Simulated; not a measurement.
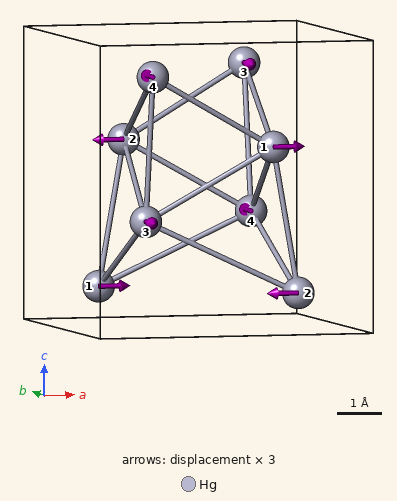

This is a relaxation of crystalline Hg (set up in I-42d). The starting structure is drawn; purple arrows show the displacements (the part carried along by the change of the cell is left out), 3 times their true length.

A ball-and-stick model of the conventional cell (2 times the calculation's cell), seen from a free direction. Lengths and directions refer to the drawn axes.

Computed with DFT r2SCAN, scalar-relativistic, plane waves, PAW. (plane-wave cutoff 500 eV; k-point mesh 8 × 8 × 8; occupations gaussian; smearing width 0.01 eV; no spin polarisation; cell and atoms relaxed; force threshold 0.02 eV/Å; at most 70 steps)

What did the optimiser do to the structure, and how much energy did it gain?

Answer. The largest moves relative to the cell, 0.25 Å, are those of Hg1, Hg2, Hg3 and Hg4. Hg1 goes along +a. Cell: a = b 6.454 → 5.442 Å (−15.7 %), c 6.689 → 7.290 Å (+9.0 %). Volume −22.5 %. Among the contacts that change: Hg1–Hg3 3.910 → 3.274 Å, Hg1–Hg2 3.396 → 3.645 Å, Hg1–Hg3 (another image) 3.388 → 3.277 Å. The space group (tolerance 0.01 Å) goes from I-42d (No. 122) to I4/mmm (No. 139). After 8 accepted moves (10 points after the start) the energy has fallen by 0.312 eV per cell of the calculation. The largest force component goes from 0.0099 to 0.0023 eV/Å. The pressure goes from −1.19 to 0.01 GPa. The line search rejected the trial step at point 4 of the run, counted from 0. At 1 point the geometry stayed and the basis and grid were re-selected for the new cell (energy shift of 3.0 meV per cell of the calculation at most each time).

Cost: the r2SCAN cell relaxation behind this (4 atoms in its input) needed 3.7 min (wall time) on 2 threads of Intel Xeon Platinum 8488C (Sapphire Rapids), with a peak memory of 0.97 GiB. Command: `dft run input.yaml --threads 2 --pin off --max-ram 5120MiB --backend cpu --events-out ev --progress --plain --runs-dir out`. The host was shared, so the time is rough. The program was a development build.
